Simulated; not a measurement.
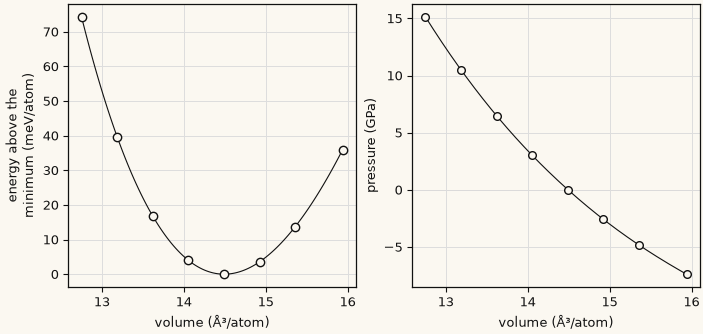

Figure. Energy above the minimum and pressure against volume for BeS, space group F-43m (No. 216).

A third-order Birch–Murnaghan fit gives V0 = 14.49 Å³/atom, B0 = 92.9 GPa and B′ = 3.8. The energy above the minimum is 74.3 meV/atom at volume 12.751 Å³/atom and 35.9 meV/atom at 15.939 Å³/atom; the lowest computed point is at volume 14.490 Å³/atom (0.0 meV/atom). The pressure falls from 15.14 GPa at volume 12.751 Å³/atom to −7.38 GPa at 15.939 Å³/atom, and changes sign near 14.49 Å³/atom.

Computed with an electronic-structure code: third-order Birch-Murnaghan fit to density functional energies at scaled volumes of the given relaxed cell, shape and atoms relaxed at each volume (as far as symmetry leaves them free); energies count from the fitted minimum; plane waves with PAW datasets, Γ-centred k mesh. Level: PBE, no spin polarisation.

wave cutoff 420 eV; k mesh 8×8×8; occupations Gaussian; smearing width 0.02 eV.

Cell as given: a = 3.448 Å, b = 3.448 Å, c = 3.448 Å, α = 60.00°, β = 60.00°, γ = 60.00°; 2 atoms.

Input of one of the runs behind the figure:
```
crystal:
  lattice:
    - [0.0, 2.4132917974, 2.4132917974]
    - [2.4132917974, 0.0, 2.4132917974]
    - [2.4132917974, 2.4132917974, 0.0]
  atoms:
    - { symbol: Be, position: [0.0, 0.0, 0.0] }
    - { symbol: S, position: [0.25, 0.25, 0.25] }
basis:
  ecutwfc: 420
kpoints:
  mp_grid: { grid: [8, 8, 8] }
hamiltonian:
  xc: pbe
scf:
  occupations: { method: gaussian, width: 0.02 }
output:
  forces: true
  stress: true
  eigenvalues: true
  write_density: true
  write_potential: true
  elf: true
  volumetric_format: npy
```

Run as:
```bash
dft run input.yaml --threads 1 --pin off --max-ram 2560MiB --backend cpu --events-out ev --progress --plain --runs-dir out
```

Run times: 7 of the runs behind this (PBE single point; inputs of 2 atoms) took 0.44 to 0.63 s of wall time each (median 0.47 s), on one thread of AMD EPYC 9R45 (Zen 5). The hosts were shared, and the program was a development build.
